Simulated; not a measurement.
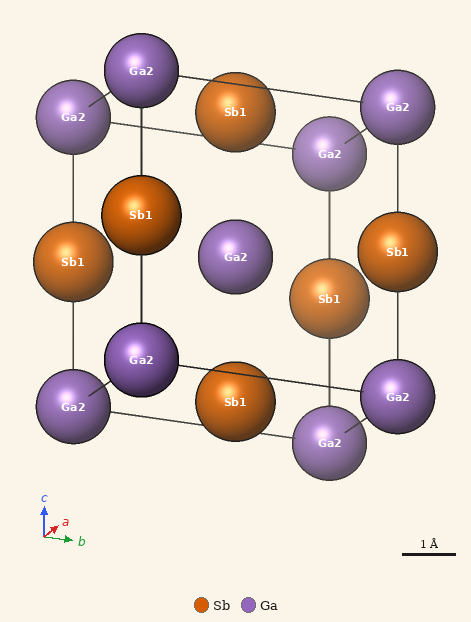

Fig. 1: The structure (spheres-only view of the cell 2 times as large as that of the calculation, set on its symmetry axes, seen at an oblique angle; atoms are numbered from 1 in the order of the input). An atom can appear more than once, as a periodic image.

**Two runs on GaSb**

System: GaSb (Immm, 2 atoms in the cell).
Method of the first run: Kohn-Sham DFT of a periodic cell, HSE06 form with a typed share of exact exchange, built-in PAW, no spin polarisation.

The structure derives from a Materials Project entry. Text and figures count atoms from 1; the logs count them from 0 in places.

**Input, the first run**
```yaml
crystal:
  lattice:
    - [-1.555901, 2.675003, 2.893313]
    - [1.555901, -2.675003, 2.893313]
    - [1.555901, 2.675003, -2.893313]
  atoms:
    - { symbol: Sb, position: [0.5, 0.5, 0.0] }
    - { symbol: Ga, position: [0.0, 0.0, 0.0] }
hamiltonian:
  xc: { exchange: pbe, correlation: pbe, exx: { coeff: 0.25, omega: 0.4 } }
  pseudopotentials: { kind: paw }
kpoints:
  mp_grid: { grid: [5, 5, 5] }
scf:
  occupations: { method: fermi_dirac, width: 0.05 }
output:
  forces: true
  stress: true
  eigenvalues: true
  write_density: true
  write_potential: true
  elf: true
  volumetric_format: npy
```

Hardware: 1 × NVIDIA H100 80GB HBM3, 2 threads of AMD EPYC (Zen 3), 1656 GiB of memory available, shared host.

**Output, shortened to warnings, some set-up lines, iterations and results (the first run)**
```
Warning: output.stress: scf.convergence.dr2_threshold = 1e-7 eV (the SCF's general default) is looser than the 2e-10 eV advised for a printed stress (1e-10 eV for each atom of the cell: 2). What an SCF threshold leaves in a stress goes as its square root, and in the free energy as the threshold itself, and one threshold admits the most on a small cell: of the crystals measured, under no hybrid …
Warning: output.stress: scf.exx.energy_threshold = 1e-6 eV is looser than the 2e-8 eV advised for a stress under a hybrid functional (1e-8 eV for each atom of the cell: 2). Every SCF of the exchange loop can meet its threshold on dr2 while the loop round them stops early: no threshold on dr2 bounds what that leaves in the stress. Set scf.exx.energy_threshold to 2e-8 eV or tighter. The threshold …
Basis set: ecut = 420 eV, 933 PW (Γ), exchange–correlation on 60×60×60 points (8 copies of the dense FFT grid, shifted against one another)
Symmetry: 8 space group operations
k-points: 27 of 125
Initial density: superposition of atomic densities (neutral atoms: chi_scale 0, normalization atom), corrected by the library's trained network
[...]
SCF iter   1: F=—  HF=-10267.338207 eV  |F-HF|=—  |Δ(HF+E_count)|=         —  Δρ=1.82e-3  dr2=2.42e-3  ethr=1.77e-3  ⟨swp⟩=7.1  Hψ=1916  notcnv=0
SCF iter   2: F=—  HF=-10267.338172 eV  |F-HF|=—  |Δ(HF+E_count)|=   3.55e-5  Δρ=8.60e-4  dr2=3.36e-4  ethr=8.65e-6  ⟨swp⟩=3.9  Hψ=1399  notcnv=0
SCF iter   3: F=—  HF=-10267.338159 eV  |F-HF|=—  |Δ(HF+E_count)|=   1.25e-5  Δρ=3.50e-4  dr2=5.49e-5  ethr=1.20e-6  ⟨swp⟩=3.2  Hψ=1087  notcnv=0  defer=1
SCF iter   4: F=—  HF=-10267.338171 eV  |F-HF|=—  |Δ(HF+E_count)|=   1.19e-5  Δρ=1.11e-4  dr2=2.87e-6  ethr=1.06e-8  ⟨swp⟩=3.1  Hψ=1996  notcnv=0  defer=1
SCF iter   5: F=—  HF=-10267.338171 eV  |F-HF|=—  |Δ(HF+E_count)|=   5.55e-7  Δρ=2.39e-5  dr2=1.64e-7  ethr=1.03e-8  ⟨swp⟩=4.0  Hψ=1192  notcnv=0
[... 13 lines ...]
SCF iter   3: F=—  HF=-10271.933423 eV  |F-HF|=—  |Δ(HF+E_count)|=   5.38e-9  Δρ=6.33e-6  dr2=5.99e-8  ethr=4.98e-10  ⟨swp⟩=3.1  Hψ=1224  notcnv=0
SCF iter   4: F=—  HF=-10271.933423 eV  |F-HF|=—  |Δ(HF+E_count)|=   5.25e-7  Δρ=7.05e-6  dr2=2.19e-8  ethr=4.80e-11  ⟨swp⟩=5.0  Hψ=1667  notcnv=0  defer=1
SCF iter   5: F=—  HF=-10271.933423 eV  |F-HF|=—  |Δ(HF+E_count)|=   1.47e-8  Δρ=2.94e-6  dr2=3.07e-9  ethr=4.80e-11  ⟨swp⟩=3.0  Hψ=1051  notcnv=0
SCF iter   6: F=-10271.933423 eV  HF=-10271.933423 eV  |F-HF|=8.04e-10  |Δ(HF+E_count)|=   4.89e-9  Δρ=8.59e-7  dr2=8.00e-10  ethr=8.37e-12  ⟨swp⟩=4.0  Hψ=1338  notcnv=0
SCF 3 converged in 6 iterations: F = -10271.933423 eV  dr2 = 8.00e-10
  Residual-converged pass: ⟨swp⟩=2.1  Hψ=608  notcnv=0  max |occ|·‖R‖ = 2.3e-6 eV (tolerance 2.4e-6 eV)  dr2=7.98e-10  dr2_onsite=1.43e-9  max |Δocc| = 2.6e-12
hybrid outer 2: dexx = +4.730e-7 eV, tail = 1.08e-8 eV, Δε = 3.83e-3 eV (about 8.72e-5 eV left of the loop's levels)
hybrid SCF converged: 2 outer / 13 inner (+7 warm-up), last move |dexx| = 4.73e-7 eV, tail = 1.08e-8 eV
Stability not checked: this state was not tested for a lower state beside it, because the functional holds exact exchange (a hybrid, or Hartree-Fock), whose exchange loop this test does not read (fock_operator; see scf.lower_state_search)
Free energy (F): -10271.933423 eV
Frozen-core exchange: fock
Harris-Foulkes:  -10271.933423 eV  (|F-HF|=8.04e-10)
Internal energy: -10271.925521 eV  (E = F + TS)
E sigma→0 (E₀):  -10271.929472 eV
Entropy (-TS):   -0.007902 eV (-3.951 meV/atom)
Fermi energy:    9.898996 eV
--- Per-component energies (eV) ---
  E_band       = -250.042167
  E_kinetic    = 319.686304
  E_local      = -3355.425993  (includes V_loc(G=0)·N_el)
  E_nonlocal   = 785.500821
  E_hartree    = 1557.252683
  E_xc         = -172.383218
  E_vxc        = -127.794958  (∫ρ·V_xc dr)
  E_exx        = -78.438969  (= α·E_x^exact, valence–valence)
  E_paw        = -6524.591173  (= ΣΔE_a)
  E_vpaw       = -829.634767  (= ΣTr[D̂ρ^β])
  E_aug_tail   = -0.000119  (compensation charges beyond the density's cutoff)
  E_ewald      = -2803.577624
  E_core_change = 0.051768  (= ΣΔE_core)
  E_smearing   = -0.007902  (= −TS)
  E_closure    = 0.000000  (closes the sum)
  Σ components = -10271.933423   (vs F -10271.933423, Δ=0.00e0)
--- Forces (eV/Å), atoms counted from 1 ---
  atom   1  Sb     0.00000000     0.00000000     0.00000000
  atom   2  Ga     0.00000000     0.00000000     0.00000000
  max |Σ_I F_I| component: 0.00e0 eV/Å
--- Stress (GPa, compression-positive) ---
        1.695881       0.000000       0.000000
        0.000000      -2.865020       0.000000
        0.000000       0.000000      -2.534308
  P = ⅓ Tr σ = -1.2345 GPa (-12.345 kbar)
```

The second run used a changed input.

**The two runs side by side**

| quantity | the first run | the second run |
| --- | --- | --- |
| outcome | converged | converged |
| free energy per atom (eV) | −5135.9667 | −5135.9792 |
| energy per atom, smearing taken to zero (eV) | −5135.9647 | −5135.9772 |
| gap on the mesh (eV) | 0.00 | 0.00 |
| pressure (GPa) | −1.23 | −1.54 |
| largest force (eV/Å) | 0.000 | 0.000 |
| SCF iterations | 20 | 18 |
| irreducible k-points | 27 | 27 |
| plane waves at Γ | 933 | 933 |
| wall time (shared host) | 14 s | 13 s |

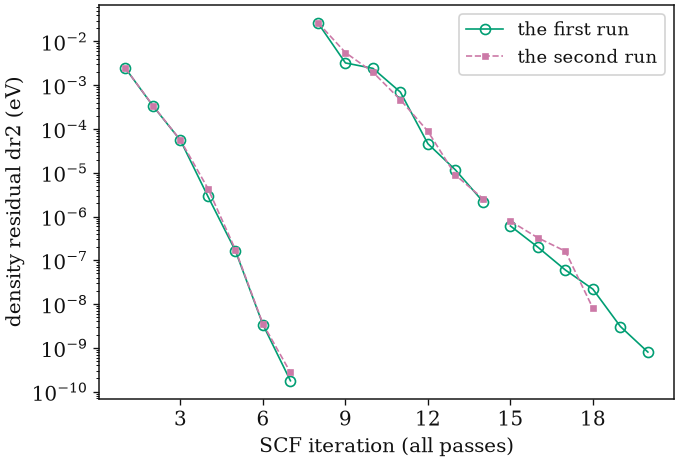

Fig. 2: Convergence of the two runs: density residual dr2 against the SCF iteration. A break in a curve parts two SCF passes. The first run takes 20 iterations in all, and the second run takes 18.

Which change of the input explains these differences?

The change (lines with − go, lines with + come):
```diff
-  xc: { exchange: pbe, correlation: pbe, exx: { coeff: 0.25, omega: 0.4 } }
+  xc: { exchange: pbe, correlation: pbe, exx: { coeff: 0.25, omega: 0.3 } }
```

The total energies belong to different methods, so their difference says nothing on which is more stable or more accurate. The pressure goes from −1.23 to −1.54 GPa. The SCF takes 18 iterations against 20.

**Output, shortened to warnings, some set-up lines, iterations and results (the second run)**
```
Warning: output.stress: scf.convergence.dr2_threshold = 1e-7 eV (the SCF's general default) is looser than the 2e-10 eV advised for a printed stress (1e-10 eV for each atom of the cell: 2). What an SCF threshold leaves in a stress goes as its square root, and in the free energy as the threshold itself, and one threshold admits the most on a small cell: of the crystals measured, under no hybrid …
Warning: output.stress: scf.exx.energy_threshold = 1e-6 eV is looser than the 2e-8 eV advised for a stress under a hybrid functional (1e-8 eV for each atom of the cell: 2). Every SCF of the exchange loop can meet its threshold on dr2 while the loop round them stops early: no threshold on dr2 bounds what that leaves in the stress. Set scf.exx.energy_threshold to 2e-8 eV or tighter. The threshold …
Basis set: ecut = 420 eV, 933 PW (Γ), exchange–correlation on 60×60×60 points (8 copies of the dense FFT grid, shifted against one another)
Symmetry: 8 space group operations
k-points: 27 of 125
Initial density: superposition of atomic densities (neutral atoms: chi_scale 0, normalization atom), corrected by the library's trained network
[...]
SCF iter   1: F=—  HF=-10267.338264 eV  |F-HF|=—  |Δ(HF+E_count)|=         —  Δρ=1.81e-3  dr2=2.42e-3  ethr=1.77e-3  ⟨swp⟩=7.1  Hψ=1916  notcnv=0
SCF iter   2: F=—  HF=-10267.338230 eV  |F-HF|=—  |Δ(HF+E_count)|=   3.36e-5  Δρ=8.67e-4  dr2=3.41e-4  ethr=8.63e-6  ⟨swp⟩=3.9  Hψ=1409  notcnv=0
SCF iter   3: F=—  HF=-10267.338215 eV  |F-HF|=—  |Δ(HF+E_count)|=   1.56e-5  Δρ=3.53e-4  dr2=5.55e-5  ethr=1.22e-6  ⟨swp⟩=3.3  Hψ=1089  notcnv=0  defer=1
SCF iter   4: F=—  HF=-10267.338227 eV  |F-HF|=—  |Δ(HF+E_count)|=   1.18e-5  Δρ=1.30e-4  dr2=4.36e-6  ethr=1.63e-8  ⟨swp⟩=2.8  Hψ=1926  notcnv=0  defer=1
SCF iter   5: F=—  HF=-10267.338226 eV  |F-HF|=—  |Δ(HF+E_count)|=   3.17e-7  Δρ=2.58e-5  dr2=1.74e-7  ethr=1.56e-8  ⟨swp⟩=4.0  Hψ=1118  notcnv=0
[... 11 lines ...]
SCF iter   1: F=—  HF=-10271.958435 eV  |F-HF|=—  |Δ(HF+E_count)|=         —  Δρ=3.38e-5  dr2=7.82e-7  ethr=8.88e-7  ⟨swp⟩=3.6  Hψ=1064  notcnv=0
SCF iter   2: F=—  HF=-10271.958436 eV  |F-HF|=—  |Δ(HF+E_count)|=   1.40e-6  Δρ=2.13e-5  dr2=3.26e-7  ethr=2.32e-9  ⟨swp⟩=4.1  Hψ=1638  notcnv=0
SCF iter   3: F=—  HF=-10271.958436 eV  |F-HF|=—  |Δ(HF+E_count)|=   9.21e-8  Δρ=1.36e-5  dr2=1.61e-7  ethr=9.94e-10  ⟨swp⟩=2.1  Hψ=876  notcnv=0  defer=1
SCF iter   4: F=-10271.958436 eV  HF=-10271.958436 eV  |F-HF|=2.49e-9  |Δ(HF+E_count)|=   3.28e-8  Δρ=2.85e-6  dr2=8.02e-9  ethr=4.03e-10  ⟨swp⟩=3.0  Hψ=1009  notcnv=0
SCF 3 converged in 4 iterations: F = -10271.958436 eV  dr2 = 8.02e-9
  Residual-converged pass: ⟨swp⟩=3.0  Hψ=1235  notcnv=0  max |occ|·‖R‖ = 2.3e-6 eV (tolerance 2.4e-6 eV)  dr2=7.72e-9  dr2_onsite=1.18e-9  max |Δocc| = 2.8e-11
hybrid outer 2: dexx = +5.975e-7 eV, tail = 2.68e-8 eV, Δε = 4.46e-3 eV (about 1.49e-4 eV left of the loop's levels)
hybrid SCF converged: 2 outer / 11 inner (+7 warm-up), last move |dexx| = 5.98e-7 eV, tail = 2.68e-8 eV
Stability not checked: this state was not tested for a lower state beside it, because the functional holds exact exchange (a hybrid, or Hartree-Fock), whose exchange loop this test does not read (fock_operator; see scf.lower_state_search)
Free energy (F): -10271.958436 eV
Frozen-core exchange: fock
Harris-Foulkes:  -10271.958436 eV  (|F-HF|=2.49e-9)
Internal energy: -10271.950517 eV  (E = F + TS)
E sigma→0 (E₀):  -10271.954476 eV
Entropy (-TS):   -0.007919 eV (-3.959 meV/atom)
Fermi energy:    9.884991 eV
--- Per-component energies (eV) ---
  E_band       = -255.030529
  E_kinetic    = 319.586772
  E_local      = -3355.184294  (includes V_loc(G=0)·N_el)
  E_nonlocal   = 785.472433
  E_hartree    = 1557.155527
  E_xc         = -169.454695
  E_vxc        = -125.743058  (∫ρ·V_xc dr)
  E_exx        = -83.353969  (= α·E_x^exact, valence–valence)
  E_paw        = -6522.702570  (= ΣΔE_a)
  E_vpaw       = -826.768130  (= ΣTr[D̂ρ^β])
  E_aug_tail   = -0.000119  (compensation charges beyond the density's cutoff)
  E_ewald      = -2803.577624
  E_core_change = 0.108012  (= ΣΔE_core)
  E_smearing   = -0.007919  (= −TS)
  E_closure    = 0.000010  (closes the sum)
  Σ components = -10271.958436   (vs F -10271.958436, Δ=0.00e0)
--- Forces (eV/Å), atoms counted from 1 ---
  atom   1  Sb     0.00000000     0.00000000     0.00000000
  atom   2  Ga     0.00000000     0.00000000     0.00000000
  max |Σ_I F_I| component: 1.26e-29 eV/Å
--- Stress (GPa, compression-positive) ---
        1.440115       0.000000       0.000000
        0.000000      -3.162573       0.000000
        0.000000       0.000000      -2.891872
  P = ⅓ Tr σ = -1.5381 GPa (-15.381 kbar)
```

For both runs: Warnings: the exchange loop's threshold is looser than advised for the stress; the SCF threshold is looser than advised for the printed stress.
